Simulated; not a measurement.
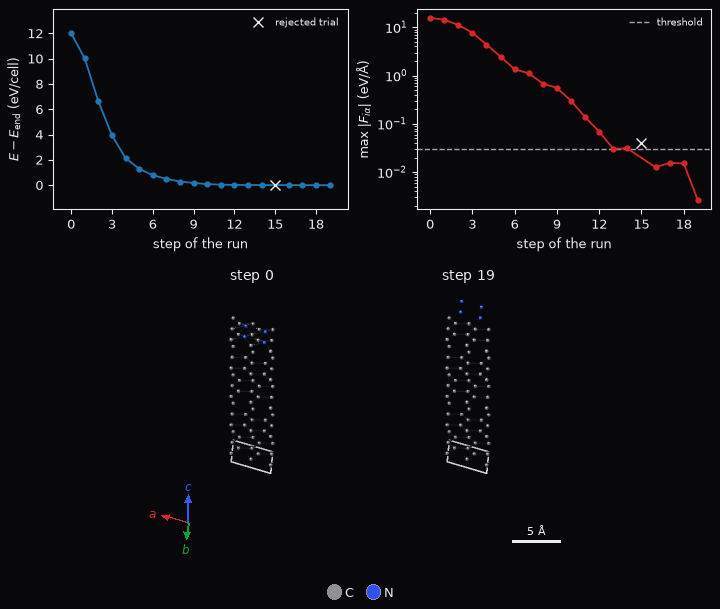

First and last geometry of a constrained relaxation of a slab of composition C₁₀N (cut from the P6_3/mmc phase), with the history of the run. Style: ball-and-stick. Shown: the 2 × 2 repeat of the cell, outlined in the plane, without the vacuum, from a free direction.

Case: N put at a hollow C-C-C site. The slab is the (0 0 1) face of C with N on it. 4 atoms are held fixed.

Computed with DFT PBE+D3(BJ), scalar-relativistic, plane waves, PAW.

Input
```yaml
crystal:
  lattice:
    - [2.4649634496, 0.0, 0.0]
    - [-1.2324817248, 2.1347209667, 0.0]
    - [0.0, 0.0, 32.4810787455]
  atoms:
    - { symbol: C, position: [0.0, 0.0, 0.2616908208] }
    - { symbol: C, position: [0.6666666667, 0.3333333333, 0.2616908159] }
    - { symbol: C, position: [0.0, 0.0, 0.3654518342] }
    - { symbol: C, position: [0.3333333333, 0.6666666667, 0.3654518293] }
    - { symbol: C, position: [0.0, 0.0, 0.4692128476] }
    - { symbol: C, position: [0.6666666667, 0.3333333333, 0.4692128427] }
    - { symbol: C, position: [0.0, 0.0, 0.572973861] }
    - { symbol: C, position: [0.3333333333, 0.6666666667, 0.5729738562] }
    - { symbol: C, position: [0.0, 0.0, 0.6767348744] }
    - { symbol: C, position: [0.6666666667, 0.3333333333, 0.6767348696] }
    - { symbol: "N", position: [0.3333333333, 0.6666666667, 0.6884339933] }
basis:
  ecutwfc: 420
kpoints:
  mp_grid: { grid: [12, 12, 1] }
hamiltonian:
  xc: pbe
  dispersion: d3bj
scf:
  occupations: { method: gaussian, width: 0.1 }
output:
  forces: true
  eigenvalues: true
relax:
  adjacent_minimum: "off"
  f_tol: 0.03
  max_steps: 70
  constraints: [{ sites: [0, 1, 2, 3] }]
efield:
  axis: 3
  dipole_correction: true
```

> Did the run converge, and what did it change?

It converged. After 18 accepted moves (19 points after the start) the energy has fallen by 12.025 eV per cell of the calculation. Largest force component: 16 eV/Å at the start, 0.0026 eV/Å at the end. The line search rejected the trial step at point 15 of the run, counted from 0. The atom that moves furthest is N11 (2.92 Å along the normal (+c)). Largest moves by element: N 2.92 Å, C 0.02 Å. The cell doesn't change. Among the contacts that change: C10–N11 1.473 → 3.581 Å. Near contacts open: C10–N11 (1.47 → 3.58 Å), C9–N11 (1.47 → 3.58 Å). The run took roughly 4 core-minutes on a shared host.

Limits of the set-up: the cell has an odd number of electrons but was run without spin polarisation; the periodic images lie only 2.5 Å apart, so the values are limited by the cell's size.
